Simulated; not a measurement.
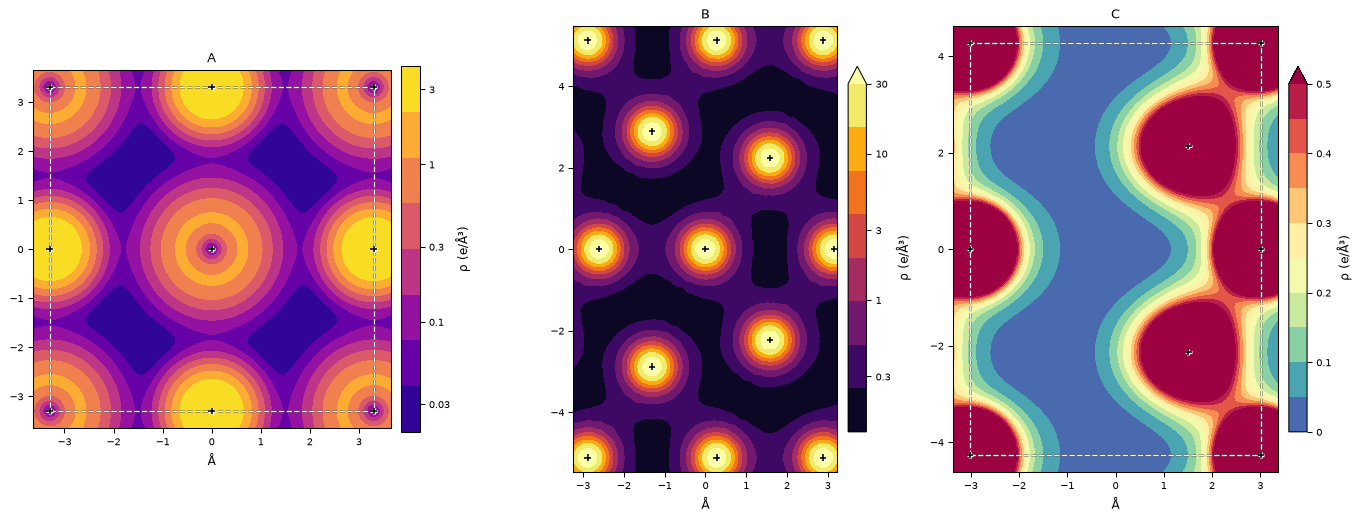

The valence electron density of 3 systems, each on a plane through atoms (crosses mark nuclei in the plane).

These are results of an electronic-structure code, Kohn-Sham DFT of a periodic cell, HSE06 form with a typed share of exact exchange, built-in PAW, not measurements.

System 1: KBr, the (001) plane of the conventional cell. Space group Fm-3m.

System 2: InAs, the (101) plane of the conventional cell. Space group F-43m; computed pressure about 2 GPa in this cell.

System 3: Ge, the (100) plane of the conventional cell. Space group Fmmm; a cell that goes back to a database of computed crystals (as listed there, or changed since), not necessarily the ambient phase; computed pressure about −3 GPa in this cell.

```xyz
16
Lattice="5.2610 0.0000 0.0000 0.0000 5.7715 0.0000 0.0000 0.0000 10.2313" Properties=species:S:1:pos:R:3 pbc="T T T"
Ge    2.6305    1.3072    0.0000
Ge    0.0000    4.1929    0.0000
Ge    0.0000    1.3072    5.1157
Ge    2.6305    4.1929    5.1157
Ge    0.0000    1.5786    0.0000
Ge    2.6305    4.4643    0.0000
Ge    2.6305    1.5786    5.1157
Ge    0.0000    4.4643    5.1157
Ge    0.0000    0.0000    2.2318
Ge    2.6305    2.8857    2.2318
Ge    2.6305    0.0000    7.3474
Ge    0.0000    2.8857    7.3474
Ge    2.6305    0.0000    2.8839
Ge    0.0000    2.8857    2.8839
Ge    0.0000    0.0000    7.9996
Ge    2.6305    2.8857    7.9996
```

Which map belongs to which system?

Panel A is system 1, KBr: the plane holds Br and K. K–Br (3.30 Å): ρ is about 0.09 e/Å³ halfway, with its minimum of 0.07 e/Å³ about 1.5 Å from K. Panel B is system 3, Ge: the plane holds Ge. Ge–Ge (2.61 Å): ρ at the midpoint is about 0.37 e/Å³. Panel C is system 2, InAs: the plane holds In and As. In–As (2.61 Å): ρ is about 0.43 e/Å³ halfway.

Cost: 3 timed runs behind this (inputs of 2 to 4 atoms) took 8 to 68 s of wall time each, on 2 threads of various Arm Neoverse and Intel Xeon processors. Launch command: `dft run input.yaml --threads 2 --pin off --max-ram 5632MiB --backend cpu --events-out ev --progress --plain --runs-dir out`. The hosts were shared, so the times are rough. The program was a development build.
